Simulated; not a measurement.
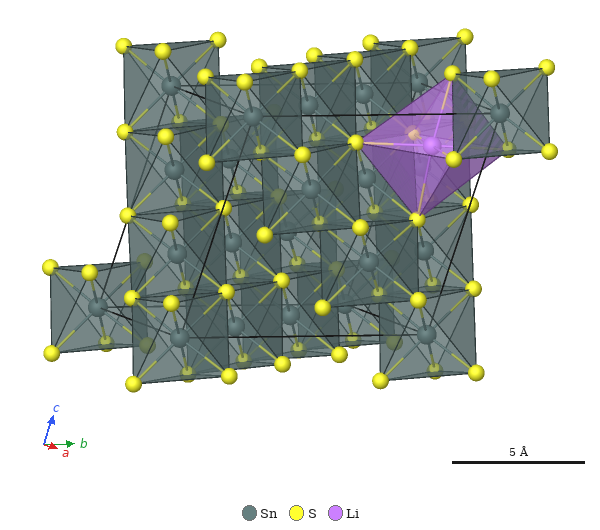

*The input geometry (polyhedral view of the cell of the calculation, seen at an oblique angle; polyhedra are completed across the faces of the cell). An atom can appear more than once, as a periodic image.*

**Geometry relaxation of LiSn$_{9}$S$_{18}$ (part 1 of 4)**

LiSn$_{9}$S$_{18}$ (defect cell, 28 atoms in the cell), computed with DFT PBE, scalar-relativistic, plane waves, PAW, spin-polarised.

The structure derives from a Materials Project entry. It belongs to a series of runs on one base structure; here: Li interstitial, charge +0, atoms relaxed at the host's cell.

What the program printed
```
Engine: dft, x86_64-unknown-linux-gnu
Pseudopotentials: kind: paw
Pseudopotential: Sn, paw, valence charge 14, recommended cutoff 420 eV (normal), Sn.paw
Pseudopotential: S, paw, valence charge 6, recommended cutoff 420 eV (normal), S.paw
Pseudopotential: Li, paw, valence charge 3, recommended cutoff 420 eV (normal), Li.paw
Functional definition: PBE
  parameter kappa = 0.804
  parameter beta = 0.06672455060314922
  exchange = pbe_x(kappa = kappa, mu = beta*pi^2/3)
  correlation = pbe_c(beta = beta)
Crystal: 28 atoms, lattice volume = 729.765 Å³
Basis set: ecut = 420 eV, 14267 PW (Γ), exchange–correlation on 128×128×128 points (8 copies of the dense FFT grid, shifted against one another)
Bands: 147, of which v1, the nominal top of the filled ones, is band 119 counted from 1 (118 counted from 0)
Symmetry: 1 space group operations
Space group: P1 (ITA 1), of the structure as read, at distance tolerance 9.0e-5 Å
Magnetic group: BNS 1.1 (UNI 1), of the structure as read, at distance tolerance 9.0e-5 Å
k-points: 4 of 8 (time reversal used)
Non-local potential: Sn, projectors of the file, l = 0: 2, l = 1: 2, l = 2: 2, l = 3: 2
Non-local potential: S, projectors of the file, l = 0: 2, l = 1: 2, l = 2: 2
Non-local potential: Li, projectors of the file, l = 0: 3, l = 1: 2, l = 2: 1
PAW form: soft (Blöchl's): semilocal exchange-correlation on the pseudo side does not see the compensation charge
PAW one-centre angular grid: Sn, 590 points (default); XC on 64 Gauss nodes
PAW one-centre angular grid: S, 110 points (default); XC on 64 Gauss nodes
PAW one-centre angular grid: Li, 110 points (default); XC on 64 Gauss nodes
Initial density: superposition of atomic densities (chi_scale 0.1, normalization cell, long waves kept (reshape's long-wave potential 0.11 eV rms))
Starting moments: Σ|m| = 0.999 μB on 9 of 28 sites
Initial wavefunctions: pseudopotential atomic-orbital guess
Functional: x = pbe(κ = 0.804, μ = 0.2195149727645171), c = pbe(β = 0.06672455060314922)
SCF iter   1: F=—  HF=-70676.129340 eV  |F-HF|=—  |Δ(HF+E_count)|=         —  Δρ=1.99e-2 (↑1.86e-2 ↓1.99e-2)  dr2=1.77e1  dr2_m=4.93e-2  M=0.494 μB ∫|m|=0.518 μB  β_m=0.30  ethr=3.10e-3  ⟨swp⟩=7.2  Hψ=5452  notcnv=0  defer=58
preconditioner: auto → Kerker (q_TF=auto, 2.262 Å⁻¹)  [metal: Δε(μ)=0.008 eV  Ē_g=14.970 eV  σ=0.010 eV  W_gap=0.43  n_scr=142 (ndim 8)  ℏωp=21.1 eV  f_vac=0.113  D(μ)=33.36/eV (n_scr^D=288)]
spin=Collinear: Kerker preconditioning applied to the charge; magnetization (m = ρ↑ − ρ↓) channel mixes plain (no charge-response kernel on spin).
SCF iter   2: F=—  HF=-70673.311457 eV  |F-HF|=—  |Δ(HF+E_count)|=    2.82e0  Δρ=1.44e-2 (↑1.35e-2 ↓1.44e-2)  dr2=8.73e0  dr2_m=2.47e-2  M=0.494 μB ∫|m|=0.513 μB  β_m=0.30  ethr=3.10e-3  ⟨swp⟩=2.0  Hψ=1426  notcnv=0  defer=160
SCF iter   3: F=—  HF=-70671.244640 eV  |F-HF|=—  |Δ(HF+E_count)|=    2.07e0  Δρ=4.40e-3 (↑4.10e-3 ↓4.40e-3)  dr2=3.65e-1  dr2_m=1.25e-2  M=0.496 μB ∫|m|=0.518 μB  β_m=0.30  ethr=3.10e-3  ⟨swp⟩=3.0  Hψ=1710  notcnv=0  defer=160
SCF iter   4: F=—  HF=-70671.155960 eV  |F-HF|=—  |Δ(HF+E_count)|=   8.87e-2  Δρ=2.12e-3 (↑1.96e-3 ↓2.12e-3)  dr2=1.23e-1  dr2_m=6.40e-3  M=0.496 μB ∫|m|=0.520 μB  β_m=0.30  ethr=1.54e-4  ⟨swp⟩=2.0  Hψ=2343  notcnv=0  defer=160
SCF iter   5: F=—  HF=-70671.171772 eV  |F-HF|=—  |Δ(HF+E_count)|=   1.58e-2  Δρ=1.25e-3 (↑1.25e-3 ↓1.03e-3)  dr2=3.56e-2  dr2_m=3.29e-3  M=0.496 μB ∫|m|=0.521 μB  β_m=0.30  ethr=5.18e-5  ⟨swp⟩=2.8  Hψ=1880  notcnv=0  defer=160
SCF iter   6: F=—  HF=-70671.172927 eV  |F-HF|=—  |Δ(HF+E_count)|=   1.16e-3  Δρ=7.18e-4 (↑5.47e-4 ↓7.18e-4)  dr2=1.07e-2  dr2_m=1.70e-3  M=0.497 μB ∫|m|=0.522 μB  β_m=0.30  ethr=1.50e-5  ⟨swp⟩=2.2  Hψ=2034  notcnv=0  defer=160
SCF iter   7: F=—  HF=-70671.172742 eV  |F-HF|=—  |Δ(HF+E_count)|=   1.85e-4  Δρ=5.19e-4 (↑4.14e-4 ↓5.19e-4)  dr2=7.71e-3  dr2_m=8.86e-4  M=0.497 μB ∫|m|=0.523 μB  β_m=0.30  ethr=4.53e-6  ⟨swp⟩=1.0  Hψ=1016  notcnv=0  defer=160
Mixer restart at iter 7: flushing history
spin-set hold released at iteration 7 (site moments contracting): the magnetisation degrees of freedom join the quasi-Newton model from the next iteration; the mixer history was flushed
SCF iter   8: F=—  HF=-70671.172776 eV  |F-HF|=—  |Δ(HF+E_count)|=   3.40e-5  Δρ=3.80e-4 (↑3.11e-4 ↓3.80e-4)  dr2=6.00e-3  dr2_m=4.65e-4  M=0.497 μB ∫|m|=0.524 μB  β_m=0.65  ethr=3.25e-6  ⟨swp⟩=1.0  Hψ=1016  notcnv=0  defer=160
preconditioner: auto → Resta (q_TF=auto, 2.262 Å⁻¹)  ε∞=2.9  [insulator: Δε(μ)=0.020 eV  Ē_g=15.409 eV  σ=0.010 eV  W_gap=0.54  n_scr=142 (ndim 8)  ℏωp=21.1 eV  f_vac=0.142  D(μ)=37.70/eV (n_scr^D=360)  ε∞_Penn≈2.9]
spin=Collinear: Resta preconditioning applied to the charge; magnetization (m = ρ↑ − ρ↓) channel mixes plain (no charge-response kernel on spin).
SCF iter   9: F=—  HF=-70671.172569 eV  |F-HF|=—  |Δ(HF+E_count)|=   2.07e-4  Δρ=1.01e-4 (↑1.01e-4 ↓8.65e-5)  dr2=5.85e-4  dr2_m=3.18e-6  M=0.498 μB ∫|m|=0.528 μB  β_m=0.74  ethr=2.53e-6  ⟨swp⟩=2.0  Hψ=1771  notcnv=0  defer=160
SCF iter  10: F=—  HF=-70671.172609 eV  |F-HF|=—  |Δ(HF+E_count)|=   3.94e-5  Δρ=4.36e-5 (↑4.32e-5 ↓4.36e-5)  dr2=2.49e-4  dr2_m=8.17e-7  M=0.499 μB ∫|m|=0.529 μB  β_m=0.74  ethr=2.47e-7  ⟨swp⟩=2.0  Hψ=1568  notcnv=0  defer=160
SCF iter  11: F=—  HF=-70671.172614 eV  |F-HF|=—  |Δ(HF+E_count)|=   5.44e-6  Δρ=2.05e-5 (↑1.62e-5 ↓2.05e-5)  dr2=1.86e-5  dr2_m=3.40e-7  M=0.499 μB ∫|m|=0.529 μB  β_m=0.74  ethr=1.05e-7  ⟨swp⟩=2.0  Hψ=1396  notcnv=0  defer=160
SCF iter  12: F=-70671.172618 eV  HF=-70671.172618 eV  |F-HF|=2.42e-7  |Δ(HF+E_count)|=   4.28e-6  Δρ=6.93e-6 (↑6.93e-6 ↓6.62e-6)  dr2=2.74e-6  dr2_m=2.25e-8  M=0.499 μB ∫|m|=0.529 μB  ethr=6.59e-9  ⟨swp⟩=19.5  Hψ=11243  notcnv=0
SCF 1 converged in 12 iterations: F = -70671.172618 eV  dr2 = 2.74e-6
  greatest PAW one-centre occupation: 1.000 electrons in one spin orbital (limit 2), on the Li atom at site 27 (counted from 0), in its partial waves of l = 0
relax step   1: F+E_penalty+E_count = -70671.17261800 eV  Δ(F+E_penalty+E_count) = +0.000e0 eV  max|allowed force component| = 1.184e0 eV/Å  Δτ_max = 0.0000 Å  (12 SCF iters, dr2 threshold 1.56e-5 eV, accepted)
Initial density: handed on by an earlier stage of this run
Starting moments: Σ|m| = 0.999 μB on 9 of 28 sites; this step starts from the density that it was given
Initial wavefunctions: those handed on with the density
iter 1 solved again at ethr=2.13e-4 eV; its pass at ethr=3.10e-3 eV (dr2=5.04e-1 eV) is discarded
SCF iter   1: F=—  HF=-70671.616256 eV  |F-HF|=—  |Δ(HF+E_count)|=         —  Δρ=3.21e-3 (↑2.81e-3 ↓3.21e-3)  dr2=5.02e-1  dr2_m=1.23e-3  M=0.496 μB ∫|m|=0.527 μB  β_m=0.30  ethr=2.13e-4  ⟨swp⟩=1.8  Hψ=4181  notcnv=0  defer=160
preconditioner: auto → Resta (q_TF=auto, 2.262 Å⁻¹)  ε∞=2.9  [insulator: Δε(μ)=0.019 eV  Ē_g=15.359 eV  σ=0.010 eV  W_gap=0.57  n_scr=142 (ndim 8)  ℏωp=21.1 eV  f_vac=0.134  D(μ)=38.06/eV (n_scr^D=360)  ε∞_Penn≈2.9]
spin=Collinear: Resta preconditioning applied to the charge; magnetization (m = ρ↑ − ρ↓) channel mixes plain (no charge-response kernel on spin).
SCF iter   2: F=—  HF=-70671.527216 eV  |F-HF|=—  |Δ(HF+E_count)|=   8.90e-2  Δρ=2.25e-3 (↑1.98e-3 ↓2.25e-3)  dr2=1.66e-1  dr2_m=6.63e-4  M=0.494 μB ∫|m|=0.525 μB  β_m=0.50  ethr=2.12e-4  ⟨swp⟩=2.0  Hψ=1150  notcnv=0  defer=160
SCF iter   3: F=—  HF=-70671.482894 eV  |F-HF|=—  |Δ(HF+E_count)|=   4.43e-2  Δρ=7.16e-4 (↑6.57e-4 ↓7.16e-4)  dr2=1.44e-2  dr2_m=8.01e-5  M=0.494 μB ∫|m|=0.523 μB  β_m=0.59  ethr=7.00e-5  ⟨swp⟩=2.0  Hψ=1499  notcnv=0  defer=160
SCF iter   4: F=—  HF=-70671.481054 eV  |F-HF|=—  |Δ(HF+E_count)|=   1.84e-3  Δρ=1.61e-4 (↑1.61e-4 ↓1.60e-4)  dr2=9.36e-4  dr2_m=4.64e-6  M=0.494 μB ∫|m|=0.524 μB  β_m=0.62  ethr=6.08e-6  ⟨swp⟩=2.2  Hψ=1826  notcnv=0  defer=160
SCF iter   5: F=—  HF=-70671.481198 eV  |F-HF|=—  |Δ(HF+E_count)|=   1.43e-4  Δρ=6.74e-5 (↑6.55e-5 ↓6.74e-5)  dr2=1.65e-4  dr2_m=1.07e-6  M=0.494 μB ∫|m|=0.524 μB  β_m=0.68  ethr=3.95e-7  ⟨swp⟩=2.0  Hψ=1482  notcnv=0  defer=160
SCF iter   6: F=-70671.481268 eV  HF=-70671.481258 eV  |F-HF|=9.75e-6  |Δ(HF+E_count)|=   6.07e-5  Δρ=2.45e-5 (↑2.35e-5 ↓2.45e-5)  dr2=2.21e-5  dr2_m=1.92e-7  M=0.495 μB ∫|m|=0.524 μB  ethr=3.70e-8  ⟨swp⟩=17.6  Hψ=11350  notcnv=0
SCF 2 converged in 6 iterations: F = -70671.481268 eV  dr2 = 2.21e-5
relax step   2: F+E_penalty+E_count = -70671.48126796 eV  Δ(F+E_penalty+E_count) = -3.086e-1 eV  max|allowed force component| = 6.161e-1 eV/Å  Δτ_max = 0.1948 Å  (6 SCF iters, dr2 threshold 8.76e-5 eV, accepted)
[... from here on the SCF iterations and repeated set-up lines of each step are left out, up to the last step ...]
SCF 3 converged in 7 iterations: F = -70671.582188 eV  dr2 = 1.36e-6
relax step   3: F+E_penalty+E_count = -70671.58218799 eV  Δ(F+E_penalty+E_count) = -1.009e-1 eV  max|allowed force component| = 1.793e-1 eV/Å  Δτ_max = 0.1715 Å  (7 SCF iters, dr2 threshold 2.37e-5 eV, accepted)
SCF 4 converged in 8 iterations: F = -70671.605996 eV  dr2 = 9.27e-8
relax step   4: F+E_penalty+E_count = -70671.60599632 eV  Δ(F+E_penalty+E_count) = -2.381e-2 eV  max|allowed force component| = 1.274e-1 eV/Å  Δτ_max = 0.2000 Å  (8 SCF iters, dr2 threshold 2.73e-6 eV, accepted)
SCF 5 converged in 7 iterations: F = -70671.612206 eV  dr2 = 1.28e-7
relax step   5: F+E_penalty+E_count = -70671.61220581 eV  Δ(F+E_penalty+E_count) = -6.209e-3 eV  max|allowed force component| = 3.383e-2 eV/Å  Δτ_max = 0.0988 Å  (7 SCF iters, dr2 threshold 1.37e-6 eV, accepted)
SCF 6 converged in 7 iterations: F = -70671.613349 eV  dr2 = 1.64e-8
relax step   6: F+E_penalty+E_count = -70671.61334914 eV  Δ(F+E_penalty+E_count) = -1.143e-3 eV  max|allowed force component| = 3.019e-2 eV/Å  Δτ_max = 0.0410 Å  (7 SCF iters, accepted)
SCF 7 converged in 8 iterations: F = -70671.613717 eV  dr2 = 2.84e-8
relax step   7: F+E_penalty+E_count = -70671.61371714 eV  Δ(F+E_penalty+E_count) = -3.680e-4 eV  max|allowed force component| = 6.648e-2 eV/Å  Δτ_max = 0.1265 Å  (8 SCF iters, accepted)
SCF 8 converged in 7 iterations: F = -70671.616631 eV  dr2 = 2.38e-8
relax step   8: F+E_penalty+E_count = -70671.61663062 eV  Δ(F+E_penalty+E_count) = -2.913e-3 eV  max|allowed force component| = 2.704e-2 eV/Å  Δτ_max = 0.0555 Å  (7 SCF iters, dr2 threshold 3.52e-6 eV, accepted)
SCF 9 converged in 8 iterations: F = -70671.621009 eV  dr2 = 3.34e-8
relax step   9: F+E_penalty+E_count = -70671.62100855 eV  Δ(F+E_penalty+E_count) = -4.378e-3 eV  max|allowed force component| = 2.407e-2 eV/Å  Δτ_max = 0.1457 Å  (8 SCF iters, accepted)
SCF 10 converged in 8 iterations: F = -70671.623194 eV  dr2 = 1.09e-8
relax step  10: F+E_penalty+E_count = -70671.62319378 eV  Δ(F+E_penalty+E_count) = -2.185e-3 eV  max|allowed force component| = 2.520e-2 eV/Å  Δτ_max = 0.0828 Å  (8 SCF iters, accepted)
SCF 11 converged in 9 iterations: F = -70671.626807 eV  dr2 = 4.99e-9
relax step  11: F+E_penalty+E_count = -70671.62680688 eV  Δ(F+E_penalty+E_count) = -3.613e-3 eV  max|allowed force component| = 2.361e-2 eV/Å  Δτ_max = 0.1950 Å  (9 SCF iters, accepted)
SCF 12 converged in 8 iterations: F = -70671.627103 eV  dr2 = 5.47e-8
relax step  12: F+E_penalty+E_count = -70671.62710270 eV  Δ(F+E_penalty+E_count) = -2.958e-4 eV  max|allowed force component| = 4.488e-2 eV/Å  Δτ_max = 0.1834 Å  (8 SCF iters, accepted)
SCF 13 converged in 7 iterations: F = -70671.628729 eV  dr2 = 2.44e-8
relax step  13: F+E_penalty+E_count = -70671.62872908 eV  Δ(F+E_penalty+E_count) = -1.626e-3 eV  max|allowed force component| = 1.930e-2 eV/Å  Δτ_max = 0.0505 Å  (7 SCF iters, dr2 threshold 1.77e-6 eV, accepted)
SCF 14 converged in 2 iterations: F = -70671.628729 eV  dr2 = 9.19e-9
relax step  14: F+E_penalty+E_count = -70671.62872909 eV  Δ(F+E_penalty+E_count) = -9.328e-9 eV  max|allowed force component| = 1.931e-2 eV/Å  Δτ_max = 0.0000 Å  (2 SCF iters, accepted)
SCF iter   1: F=—  HF=-70671.617161 eV  |F-HF|=—  |Δ(HF+E_count)|=         —  Δρ=1.38e-3 (↑7.06e-4 ↓1.38e-3)  dr2=1.91e-2  dr2_m=4.00e-3  M=0.497 μB ∫|m|=0.532 μB  β_m=0.30  ethr=9.23e-5  ⟨swp⟩=4.0  Hψ=2347  notcnv=0  defer=160
preconditioner: auto → Resta (q_TF=auto, 2.262 Å⁻¹)  ε∞=2.9  [insulator: Δε(μ)=0.021 eV  Ē_g=15.405 eV  σ=0.010 eV  W_gap=0.52  n_scr=142 (ndim 8)  ℏωp=21.1 eV  f_vac=0.144  D(μ)=37.81/eV (n_scr^D=360)  ε∞_Penn≈2.9]
spin=Collinear: Resta preconditioning applied to the charge; magnetization (m = ρ↑ − ρ↓) channel mixes plain (no charge-response kernel on spin).
SCF iter   2: F=—  HF=-70671.622366 eV  |F-HF|=—  |Δ(HF+E_count)|=   5.20e-3  Δρ=9.98e-4 (↑4.98e-4 ↓9.98e-4)  dr2=7.05e-3  dr2_m=2.17e-3  M=0.497 μB ∫|m|=0.531 μB  β_m=0.57  ethr=8.07e-6  ⟨swp⟩=2.0  Hψ=2352  notcnv=0  defer=160
SCF iter   3: F=—  HF=-70671.629629 eV  |F-HF|=—  |Δ(HF+E_count)|=   7.26e-3  Δρ=2.42e-4 (↑1.33e-4 ↓2.42e-4)  dr2=6.88e-4  dr2_m=1.29e-4  M=0.497 μB ∫|m|=0.528 μB  β_m=0.61  ethr=2.97e-6  ⟨swp⟩=2.0  Hψ=2020  notcnv=0  defer=160
SCF iter   4: F=—  HF=-70671.629996 eV  |F-HF|=—  |Δ(HF+E_count)|=   3.67e-4  Δρ=3.62e-5 (↑3.11e-5 ↓3.62e-5)  dr2=4.75e-5  dr2_m=1.41e-6  M=0.497 μB ∫|m|=0.527 μB  β_m=0.65  ethr=2.90e-7  ⟨swp⟩=2.0  Hψ=1966  notcnv=0  defer=160
SCF iter   5: F=—  HF=-70671.630422 eV  |F-HF|=—  |Δ(HF+E_count)|=   4.26e-4  Δρ=1.52e-5 (↑1.31e-5 ↓1.52e-5)  dr2=7.33e-6  dr2_m=1.73e-7  M=0.497 μB ∫|m|=0.527 μB  β_m=0.69  ethr=2.00e-8  ⟨swp⟩=2.0  Hψ=1966  notcnv=0  defer=160
SCF iter   6: F=—  HF=-70671.630427 eV  |F-HF|=—  |Δ(HF+E_count)|=   5.03e-6  Δρ=6.26e-6 (↑4.93e-6 ↓6.26e-6)  dr2=1.05e-6  dr2_m=5.56e-8  M=0.497 μB ∫|m|=0.527 μB  β_m=0.78  ethr=3.09e-9  ⟨swp⟩=2.0  Hψ=1966  notcnv=0  defer=160
SCF iter   7: F=—  HF=-70671.630428 eV  |F-HF|=—  |Δ(HF+E_count)|=   1.41e-6  Δρ=1.57e-6 (↑1.45e-6 ↓1.57e-6)  dr2=1.36e-7  dr2_m=1.78e-9  M=0.497 μB ∫|m|=0.527 μB  β_m=0.80  ethr=4.41e-10  ⟨swp⟩=2.0  Hψ=1966  notcnv=0  defer=160
SCF iter   8: F=-70671.630428 eV  HF=-70671.630428 eV  |F-HF|=2.88e-9  |Δ(HF+E_count)|=   1.11e-7  Δρ=6.85e-7 (↑6.72e-7 ↓6.85e-7)  dr2=3.23e-8  dr2_m=8.61e-11  M=0.497 μB ∫|m|=0.527 μB  ethr=4.22e-11  ⟨swp⟩=17.9  Hψ=8789  notcnv=0
SCF 15 converged in 8 iterations: F = -70671.630428 eV  dr2 = 3.23e-8
relax step  15: F+E_penalty+E_count = -70671.63042847 eV  Δ(F+E_penalty+E_count) = -1.699e-3 eV  max|allowed force component| = 1.621e-2 eV/Å  Δτ_max = 0.1552 Å  (8 SCF iters, accepted)
```

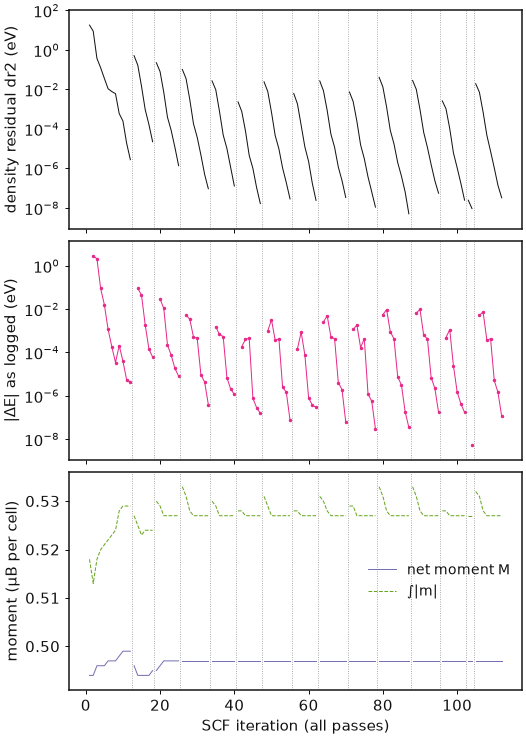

*Convergence of the self-consistent field: density residual dr2, size of the energy change and magnetic moment against the SCF iteration. The dotted lines part the SCF passes of the relaxation: geometry steps, rejected trials and re-solves on a re-selected basis.*

The 15 passes take 2 to 12 iterations each, 112 in all. The net moment stays at 0.5 μB per cell.

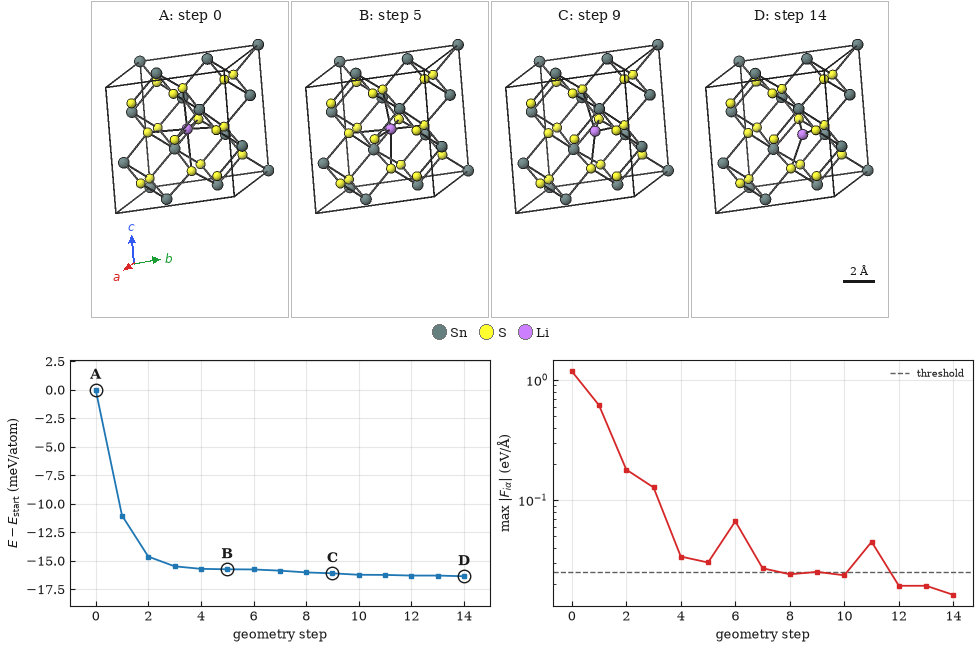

*Frames of the relaxation (ball-and-stick view of the cell of the calculation (origin shifted), seen slightly off an axis) above the curves, on which the letters mark them (the first geometry is step 0 here and step 1 in the log).*

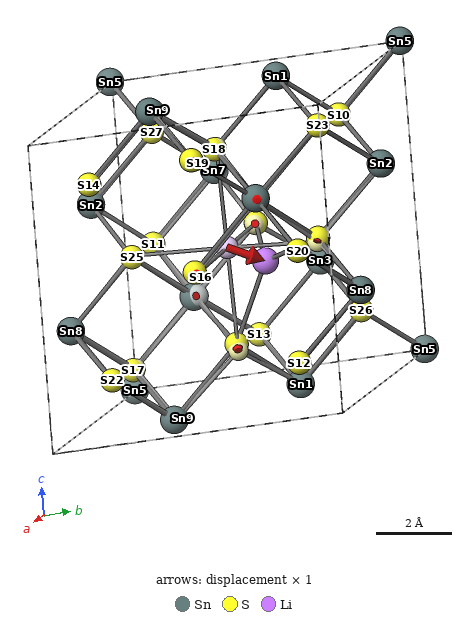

*Start (faint) and end (solid) with the displacements as red arrows, at true length (ball-and-stick view of the cell of the calculation (origin shifted), seen slightly off an axis).*

The energy falls by 16.4 meV per atom in 14 geometry steps. Largest force component: 1.2 eV/Å at the start, 0.016 eV/Å at the end. The largest move is that of Li28, 1.13 Å. By element the largest moves are Li 1.13 Å, S 0.23 Å, Sn 0.16 Å. The lattice vectors keep their values. Among the contacts that change: S25–Li28 2.921 → 3.730 Å, S16–Li28 2.935 → 3.667 Å, S18–Li28 2.995 → 3.666 Å, S15–Li28 2.892 → 2.406 Å. Among the angles that change: S15–Li28–S21 97.9° → 130.4°, S15–Li28–S24 105.2° → 130.5°, Sn3–S24–Li28 135.4° → 110.8°. (Atoms are counted from 1 in the order of the input.)

Run time: the PBE relaxation behind this (28 atoms in its input) needed 4.6 min (wall time) on 4 threads of Intel Xeon 6975P-C (Granite Rapids), with a peak memory of 2.5 GiB. The command was `dft run input.yaml --threads 4 --pin off --max-ram 10240MiB --backend cpu --events-out ev --progress --plain --runs-dir out`. The machine was shared, and the program was a development build.
